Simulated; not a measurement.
Start from this file.

```
C Lu Mo
1.0
    11.14109    0.00000    0.00000
     0.00000    3.29108    0.00000
    -1.85170    0.00000    5.21538
C Lu Mo
6 4 4
Cartesian
  2.5227 0.0000 1.2895
  1.1961 1.6455 3.9258
  0.0000 0.0000 0.0000
  8.0933 1.6455 1.2895
  6.7667 0.0000 3.9258
  5.5705 1.6455 0.0000
  0.7056 1.6455 1.6584
  3.0132 0.0000 3.5569
  6.2762 0.0000 1.6584
  8.5838 1.6455 3.5569
  3.6789 1.6455 0.7117
  0.0400 0.0000 4.5036
  9.2494 0.0000 0.7117
  5.6105 1.6455 4.5036
```

**Work out the structure from the coordinates.**

The compound is Lu2Mo2C3. The lattice is base-centred monoclinic and the space group C2/m (No. 12). Counting shared atoms by their share gives 4 Lu, 4 Mo, 6 C, or 14 atoms. Numbers of contacts at bonding distance: Lu 5, Mo 6 and C 6. Some metal-metal contacts may not be counted.

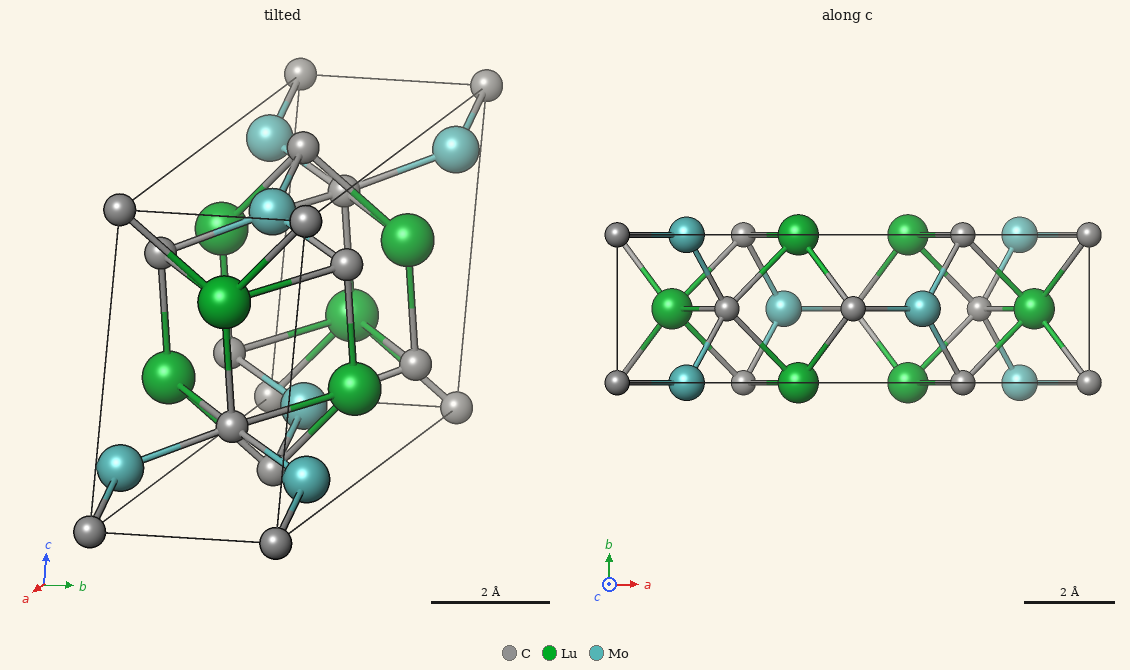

Shown here is a ball-and-stick view of the crystal, taken slightly off an axis and along the c axis. Thin lines show the conventional unit cell, with boundary atoms drawn in all their periodic places. Colours: lutetium green, molybdenum teal, carbon grey.

Its origin is a structure listed in the Materials Project. Earlier steps of the study, as a rule a relaxation of our own, may have changed the cell and positions, so they can lie some per cent off the listed ones. An electronic-structure calculation with the program was run on it.

The PBEsol single point behind this (28 atoms in its input) took 15 s of wall time on 8 threads of Arm Neoverse V2, with a peak memory of 3.2 GiB. Launch command: `dft run input.yaml --threads 8 --pin off --max-ram 14336MiB --backend cpu --events-out ev --progress --plain --runs-dir out`. The host was shared with other jobs. The program was a development build.
